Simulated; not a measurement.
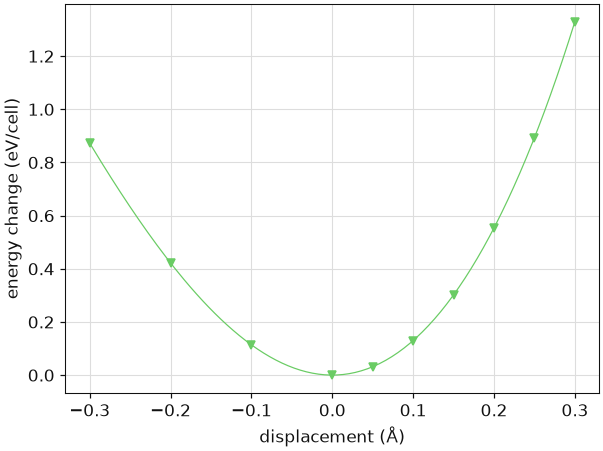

The plot gives the computed energy change against displacement for BN, space group P6_3mc (No. 186).

The given structure:
```xyz
4
Lattice="2.5546 0.0000 0.0000 -1.2773 2.2123 0.0000 0.0000 0.0000 4.2245" Properties=species:S:1:pos:R:3 pbc="T T T"
B     1.2773    0.7374    4.2237
B     0.0000    1.4749    2.1114
N     1.2773    0.7374    2.6411
N     0.0000    1.4749    0.5289
```

How it was computed, with an electronic-structure code: one atom of a crystal moved along a line, all else fixed, by plane-wave density functional theory with PAW datasets, free energies less that of the undisturbed cell, pressure positive in compression; scalar-relativistic. Level: PBE, no spin polarisation.

- wave cutoff: 420 eV
- k mesh: 12×12×6
- occupations: Gaussian
- smearing width: 0.05 eV
- k shift: (0, 0, 0) (mesh steps)
- start: relaxed
- moved atom: 1
- direction: (0.7071, 0.7071, 0) (Cartesian unit vector)

From this curve and the settings, what does the calculation give for the force along the direction (sum over moved atoms), pressure and gap on the k mesh at the same points?

The force along the direction (sum over moved atoms) falls from 5.1 eV/Å at displacement −0.30 Å to −9.8 eV/Å at 0.30 Å, and changes sign near 0.00 Å. The pressure goes from 10.6 GPa at displacement −0.30 Å to 17.2 GPa at 0.30 Å, not monotonically, with a low of 0.0 GPa at 0.00 Å. The gap on the k mesh stays open and runs from 3.691 eV at displacement −0.30 Å to 3.659 eV at 0.30 Å, with its largest value, 5.227 eV, at 0.00 Å.

```tsv
displacement (Å)	force along the direction (sum over moved atoms) (eV/Å)	pressure (GPa)	gap on the k mesh (eV)
-0.30	5.1	10.6	3.691
-0.20	3.9	5.1	4.173
-0.10	2.2	1.4	4.728
0.00	0.0	0.0	5.227
0.05	-1.3	0.4	5.023
0.10	-2.7	1.6	4.785
0.15	-4.2	3.8	4.538
0.20	-5.9	7.1	4.305
0.25	-7.7	11.5	4.110
0.30	-9.8	17.2	3.659
```

Run times: 10 of the runs behind this (PBE single point; inputs of 4 atoms) took 1.5 to 19 s of wall time each (median 13 s), on 1 to 2 threads of Arm Neoverse V1 or Intel Xeon Platinum 8259CL (Skylake/Cascade Lake). Launch command of the longest: `dft run input.yaml --threads 1 --pin off --max-ram 2560MiB --backend cpu --events-out ev --progress --plain --runs-dir out`. The hosts were shared with other jobs. The program was a development build.
